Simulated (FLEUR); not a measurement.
# SnP: 7 runs along one coordinate

System: SnP (I4mm, 2 atoms in the cell).
Method: Kohn-Sham DFT of a periodic cell, PBE, all-electron, no spin polarisation (FLEUR MaX-R8.1 (later development tree)).

The 7 runs differ only in the geometry, by an even scaling of the cell at fixed fractional positions. The structure derives from a Materials Project entry.

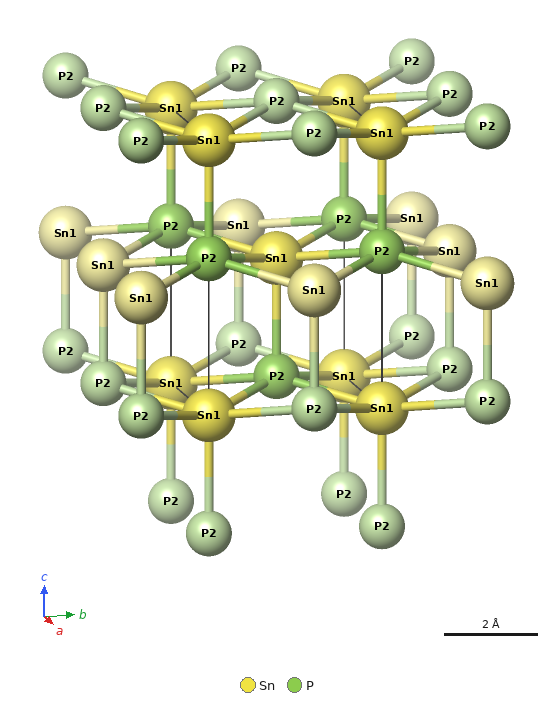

Figure 1. The structure of run 4 (ball-and-stick view of the cell 2 times as large as that of the calculation, set on its symmetry axes, seen slightly off an axis; neighbours outside the cell are drawn fainter; atoms are numbered from 1 in the order of the input).

**Input of run 4**
```
<?xml version="1.0" encoding="UTF-8" standalone="no"?>
<fleurInput fleurInputVersion="0.39">
   <comment>
      SnP                                                                                                 
   </comment>
   <calculationSetup>
      <cutoffs Kmax="4.13" Gmax="12.8" GmaxXC="12.8" numbands="0"/>
      <scfLoop itmax="60" minDistance="0.00001" maxIterBroyd="15" imix="Anderson" alpha="0.05" precondParam="0.0" spinf="2.0" sdNocoIR="T"/>
      <coreElectrons ctail="T" frcor="F" kcrel="0" coretail_lmax="0"/>
      <xcFunctional name="pbe" relativisticCorrections="F"/>
      <magnetism jspins="1"/>
      <soc l_soc="F" theta="0.0" phi="0.0" spav="F"/>
      <expertModes spex="0" secvar="F"/>
      <geometryOptimization l_f="T" forcealpha="1.0" forcemix="BFGS" epsdisp="0.0005" epsforce="0.0002"/>
      <ldaU l_linMix="F" mixParam="0.05" spinf="1.0"/>
   </calculationSetup>
   <cell>
      <bzIntegration valenceElectrons="33.0" mode="hist" fermiSmearingEnergy="0.00183747">
         <kPointListSelection listName="default-1"/>
         <!-- k-points included here -->
         <xi:include xmlns:xi="http://www.w3.org/2001/XInclude" href="kpts.xml"> </xi:include>
      </bzIntegration>
      <!-- symmetry operations included here -->
      <xi:include xmlns:xi="http://www.w3.org/2001/XInclude" href="sym.xml"> </xi:include>
      <bulkLattice scale="1.0">
         <bravaisMatrix>
            <row-1>   -3.6289209769575992     3.6289209769575992     5.7353964704556120</row-1>
            <row-2>    3.6289209769575992    -3.6289209769575992     5.7353964704556120</row-2>
            <row-3>    3.6289209769575992     3.6289209769575992    -5.7353964704556120</row-3>
         </bravaisMatrix>
      </bulkLattice>
   </cell>
   <atomSpecies>
      <species name="Tin (Sn)" element="Sn" atomicNumber="50">
         <mtSphere radius="2.41" gridPoints="823" logIncrement="0.016"/>
         <atomicCutoffs lmax="10" lnonsphr="8"/>
         <electronConfig flipSpins="F">
            <coreConfig>(1s1/2) (2s1/2) (2p1/2) (2p3/2) (3s1/2) (3p1/2) (3p3/2) (3d3/2) (3d5/2)</coreConfig>
            <valenceConfig>(4s1/2) (4p1/2) (4p3/2) (5s1/2) (4d3/2) (4d5/2) (5p1/2) (5p3/2)</valenceConfig>
            <stateOccupation state="(5p1/2)" spinUp="0.333333" spinDown="0.333333"/>
            <stateOccupation state="(5p3/2)" spinUp="0.666667" spinDown="0.666667"/>
         </electronConfig>
         <energyParameters s="5" p="5" d="4" f="4"/>
         <lo type="SCLO" l="0" n="4" eDeriv="0"/>
         <lo type="SCLO" l="1" n="4" eDeriv="0"/>
         <lo type="SCLO" l="1" n="4" eDeriv="1"/>
         <lo type="SCLO" l="2" n="4" eDeriv="2"/>
         <lo type="SCLO" l="3" n="4" eDeriv="2"/>
      </species>
      <species name="Phosphorous (P)" element="P" atomicNumber="15">
         <mtSphere radius="2.01" gridPoints="685" logIncrement="0.017"/>
         <atomicCutoffs lmax="8" lnonsphr="6"/>
         <electronConfig flipSpins="F">
            <coreConfig>(1s1/2) (2s1/2)</coreConfig>
            <valenceConfig>(2p1/2) (2p3/2) (3s1/2) (3p1/2) (3p3/2)</valenceConfig>
            <stateOccupation state="(3p1/2)" spinUp="0.500000" spinDown="0.500000"/>
            <stateOccupation state="(3p3/2)" spinUp="1.000000" spinDown="1.000000"/>
         </electronConfig>
         <energyParameters s="3" p="3" d="3" f="4"/>
         <lo type="SCLO" l="1" n="2" eDeriv="0"/>
         <lo type="SCLO" l="0" n="3" eDeriv="2"/>
         <lo type="SCLO" l="2" n="3" eDeriv="2"/>
         <lo type="SCLO" l="3" n="4" eDeriv="2"/>
      </species>
   </atomSpecies>
   <atomGroups>
      <atomGroup species="Tin (Sn)">
         <relPos label="                   1">.0006089000 .0006089000 .0000000000</relPos>
         <force calculate="T" relaxXYZ="TTT"/>
      </atomGroup>
      <atomGroup species="Phosphorous (P)">
         <relPos label="                   2">-.4286079000 -.4286079000 .0000000000</relPos>
         <force calculate="T" relaxXYZ="TTT"/>
      </atomGroup>
   </atomGroups>
   <output dos="F" band="F" slice="F">
      <checks vchk="F" cdinf="F"/>
      <bandDOS minEnergy="-.5*Htr" maxEnergy="0.5*Htr" sigma="0.015" storeEVData="T"/>
      <vacuumDOS vacdos="F" integ="F" star="F" nstars="0" locx1="0.0" locy1="0.0" locx2="0.0" locy2="0.0" nstm="0" tworkf="0.0"/>
      <unfoldingBand unfoldBand="F" supercellX="1" supercellY="1" supercellZ="1"/>
      <plotting iplot="0" polar="F">
         <plot TwoD="T" vec1="  1.0  0.0  0.0" vec2="  0.0  1.0  0.0" vec3="  0.0  0.0  1.0" zero="  0.0  0.0  0.0" file="plot"/>
      </plotting>
      <chargeDensitySlicing numkpt="0" minEigenval="0.0" maxEigenval="0.0" nnne="0" pallst="F"/>
      <specialOutput eonly="F"/>
      <moessbauerParams electricFieldGradient="T" isomerShift="T" coreHyperfine="T" valenceHyperfine="T"/>
      <magneticCircularDichroism mcd="F" energyLo="-10.0" energyUp="0.0"/>
   </output>
  <!-- We include the file relax.xml here to enable relaxations (see documentation) -->
  <xi:include xmlns:xi="http://www.w3.org/2001/XInclude" href="relax.xml"> <xi:fallback/> </xi:include>
</fleurInput>
```

Command:
```bash
inpgen -f crystal.txt -profile fastHighL; fleur_MPI
```

Run 6 has the same physical settings and fractional positions; its lattice vectors (Å) are:
```
  -1.945613    1.945613    3.074980
   1.945613   -1.945613    3.074980
   1.945613    1.945613   -3.074980
```

**Results, with one run withheld**

```csv
run,volume per atom (Å³),"free energy per atom, from the lowest run given (meV)"
1,21.042,35.89
2,21.489,19.48
3,21.937,8.37
4,22.385,2.04
5,22.832,0.00
6,23.280,?
7,23.728,6.78
```

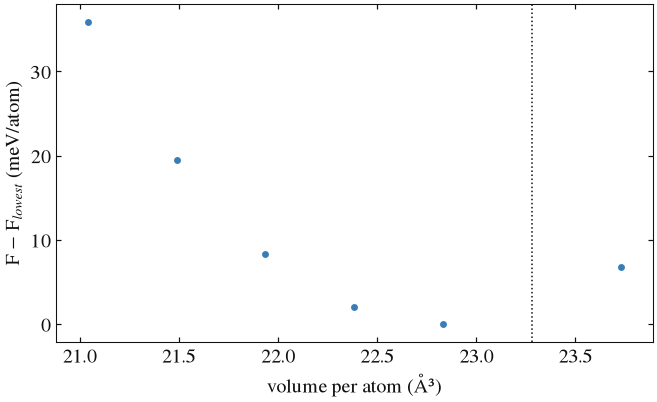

Figure 2. Free energy per atom of the runs given; the dotted line marks run 6.

Estimate the energy of run 6 from the others.

A cubic polynomial in V^(−2/3) (the Birch–Murnaghan form), fitted to the 6 runs given, misses them by at most 0.01 meV per atom. With x = V^(−2/3) − 0.12657 Å⁻², it reads F = 4.0183 + 3425.1 x + 7.3368e+05 x² + 2.6573e+06 x³ (meV per atom). At run 6 it gives 1.70 meV per atom, and the run itself gives 1.68. The fit has its minimum at 22.845 Å³ per atom, where V d²F/dV² gives 68.7 GPa. Cell shape and fractional positions are held, so this is the stiffness under even scaling; the relaxed bulk modulus wasn't computed.

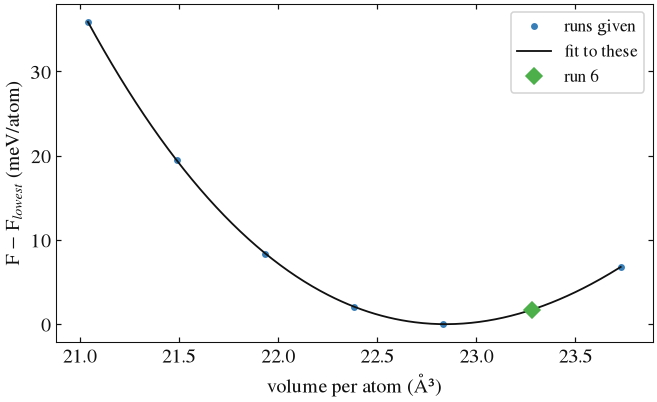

Figure 3. The fit and the withheld run.

**Output (run 6)**
```
Welcome to FLEUR        (www.flapw.de)
      MaX-Release 8.1          (www.max-centre.eu)

 ========== k-point set info ==========
 Selected k-point list: default-1
 k-point list type: mesh
 10 x 10 x 10
 Number of k points: 102

 ------------Calculation Setup---------------------------
 Number of MPI-tasks      :            1
 Number of PE/node        :            1
 Number of OMP-threads    :            1
 Most efficient MPI parallelization for:
           1           2           3           6          17          34          51         102
 Additional eigenvalue parallelization possible
 Number of basis functions:          455
 Approximate size of matrices (H+S) per k-point:         0.006 GB
 --------------------------------------------------------

 Iteration:     1   Distance:       6.11520435 me/bohr^3

 Iteration:     2   Distance:       5.55722336 me/bohr^3

 Iteration:     3   Distance:       2.66503626 me/bohr^3

 Iteration:     4   Distance:       0.73558906 me/bohr^3

 Iteration:     5   Distance:       0.48370588 me/bohr^3

 Iteration:     6   Distance:       0.15222417 me/bohr^3

 Iteration:     7   Distance:       0.11150369 me/bohr^3

 Iteration:     8   Distance:       0.01983595 me/bohr^3

 Iteration:     9   Distance:       0.00443158 me/bohr^3

 Iteration:    10   Distance:       0.00355176 me/bohr^3

 Iteration:    11   Distance:       0.00086837 me/bohr^3

 Iteration:    12   Distance:       0.00020258 me/bohr^3

 Iteration:    13   Distance:       0.00014099 me/bohr^3

 Iteration:    14   Distance:       0.00004099 me/bohr^3

 Iteration:    15   Distance:       0.00000866 me/bohr^3

 ********************************************************************
 Run finished successfully
 Stop message:
   all done
 ********************************************************************
```

Wall-clock times with 2 atoms in the input: PBE equation of state (6 runs), 2.4 to 3.2 min each; PBE single point, 4.3 min. They ran on one thread of Arm Neoverse V1. Each time covers all that its run computed. The hosts were shared with other jobs, which can slow a run.
